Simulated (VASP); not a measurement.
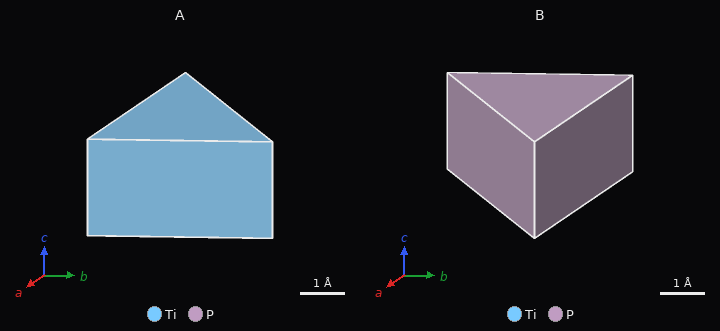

Computed Voronoi cells of the 2 sites of this structure, drawn to one scale and in one orientation; each face has the colour of the neighbour behind it.

TiP, space group P6_3/mmc (No. 194), a = 4.234 Å, b = 4.234 Å, c = 4.871 Å, α = 90.00°, β = 90.00°, γ = 120.00°

| site | Wyckoff | x | y | z |
| --- | --- | --- | --- | --- |
| Ti | 2c | 0.3333 | 0.6667 | 0.2500 |
| P | 2d | 0.6667 | 0.3333 | 0.2500 |

Source: a cell listed in the Materials Project, as set up for an electronic-structure calculation.

**Which cell belongs to which site?**

A is P (5 faces above 1 % of the solid angle, 18.9 Å³, facing only Ti); B is Ti (5 faces above 1 % of the solid angle, 18.9 Å³, facing only P).

Cost: the PBE single point behind this (4 atoms in its input) needed 27 s on one MPI rank of AMD EPYC 9R45 (Zen 5). Command: `mpirun -np 1 vasp_std > vasp.out`. The host was shared with other jobs.
